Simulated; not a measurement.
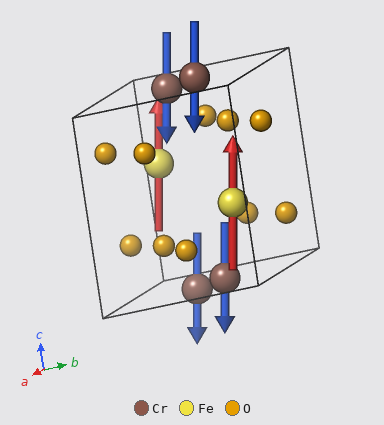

Shown here is a spheres-only view of the crystal, taken slightly off an axis. The cell (the run's own, in a reduced setting) is outlined; an atom on or near a face, edge or corner is repeated at each equivalent position. Arrows are the site magnetic moments above 0.25 μB (those induced on non-metal atoms are left out); longer means larger, and red and blue are up and down (without spin-orbit coupling the axis itself is arbitrary).

This is the state reached for CrFeO3. Run with DFT PBE, scalar-relativistic, plane waves, PAW and these settings: a basis cut at 420 eV, k-points about 0.13 Å⁻¹ apart, Gaussian smearing of 0.1 eV, collinear spins.

> Characterise the magnetic order.

Ferrimagnetic (within this cell). Site moments: 2 Cr −2.0 μB and 2 Fe +3.5 μB. The net spin moment of the whole cell is 4.0 μB, including what lies between the atoms and on sites without an arrow.

The cell started as a structure as deposited in the Crystallography Open Database. It is drawn as it came out of a relaxation with DFT PBE, scalar-relativistic, plane waves, PAW.

The PBE cell relaxation behind this (10 atoms in its input) took 34 min on one thread of Intel Xeon 6975P-C (Granite Rapids), with a peak memory of 2.4 GiB. Command: `dft run input.yaml --threads 1 --pin off --max-ram 2560MiB --backend cpu --events-out ev --progress --plain --runs-dir out`. The host was shared with other jobs. The program was a development build.
